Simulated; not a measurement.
TiSe$_{2}$

Input

```
crystal:
  lattice:
    - [3.536, 0.0, 0.0]
    - [-1.768, 3.0622658278, 0.0]
    - [0.0, 0.0, 6.004]
  atoms:
    - { symbol: Se, position: [0.6666666667, 0.3333333333, 0.7448] }
    - { symbol: Se, position: [0.3333333333, 0.6666666667, 0.2552] }
    - { symbol: Ti, position: [0.0, 0.0, 0.0] }
hamiltonian:
  xc: pbesol
  pseudopotentials: { kind: paw }
kpoints:
  mp_grid: { grid: [9, 9, 5] }
scf:
  occupations: { method: fermi_dirac, width: 0.05 }
output:
  forces: true
  stress: true
  write_density: true
  write_potential: true
  elf: true
  volumetric_format: npy
relax:
  f_tol: 0.01
  max_steps: 40
  cell: { stress_tol: 0.05 }
```

Run with:

```sh
dft run input.yaml --threads 2 --pin off --max-ram 5632MiB --backend cpu --events-out ev --progress --plain --runs-dir out
```

Below, planes, directions and counts refer to the conventional cell (a = 3.48 Å, b = 3.48 Å, c = 5.93 Å, α = 90.00°, β = 90.00°, γ = 120.00°).

The fields are those of the relaxed geometry.

Space group P-3m1.

Theory: Kohn-Sham DFT of a periodic cell, PBEsol, built-in PAW.

What will maps of the valence pseudo-density and electron localisation function show?

Answer. Ti–Se (2.53 Å): the density is about 0.43 e/Å³ at the midpoint; the ELF is about 0.55 at the midpoint.

Does the calculation give a band gap?

Answer. It has no gap at the Fermi level in this calculation; for some compounds with open d or f shells that is a failure of the functional, or of the magnetic order tried, and not a property.

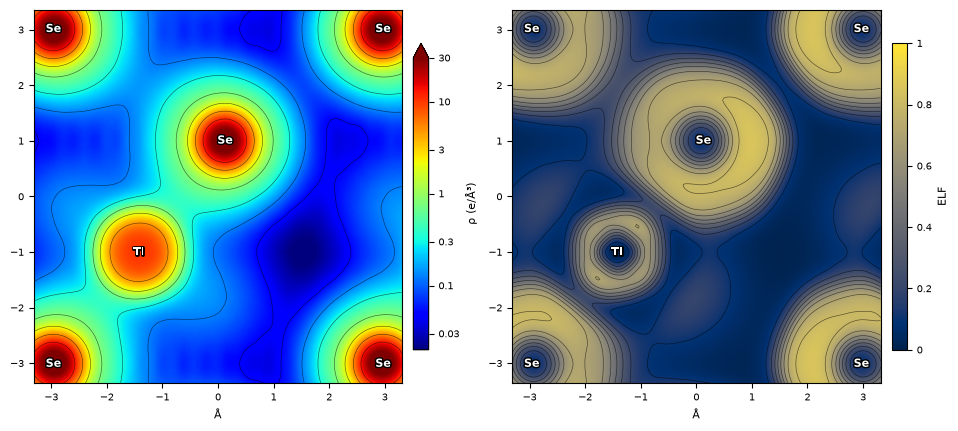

Computed valence pseudo-density and electron localisation function on the (110) plane of the conventional cell, in this order. 

Core electrons are frozen (PAW), and the valence fields are smoothed inside the atomic spheres.

Time and hardware: the PBEsol cell relaxation behind this (3 atoms in its input) took 65 s on 2 threads of Intel Xeon at 2.5 GHz (Skylake/Cascade Lake), with a peak memory of 0.44 GiB. The host was shared with other jobs. The program was a development build.
